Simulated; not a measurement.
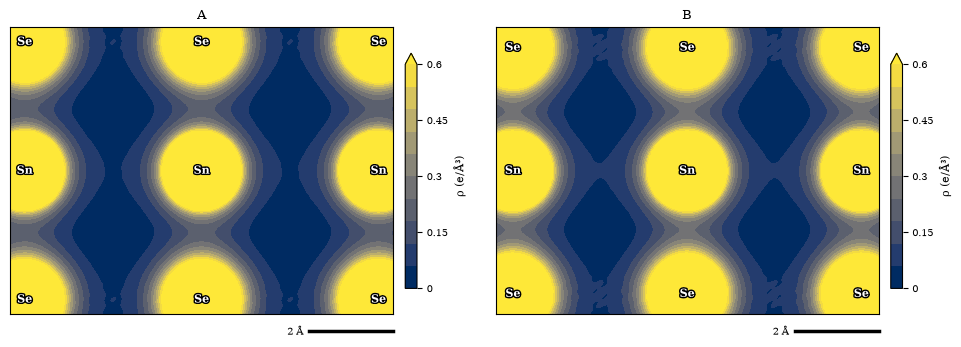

SnSe. The valence pseudo-density of two cells that differ in size and shape, on the (011̄) plane of each (indices in the axes of the calculation cell), at one length scale and on one colour scale; one has 25.5 and the other 27.5 Å³ an atom.

Method: DFT PBE+D3(BJ), scalar-relativistic, plane waves, PAW.

In a PAW calculation such maps are meaningful between the atoms, not at the nuclei.

Which is the denser cell? Describe the effect of the change.

Panel B is the smaller cell, by 7 % in volume. From the larger cell to the smaller, one Sn–Se contact goes from 3.08 to 2.94 Å, and the density at its midpoint from 0.2 to 0.25 e/Å³; the pressure goes from −0.9 to 2.7 GPa.

Time and hardware: of two timed runs behind this (PBE+D3(BJ) single point), the shorter needed 3.3 s of wall time and the longer 6.1 s, on 2 threads of AMD EPYC (Zen 3). Shared hosts; development build.
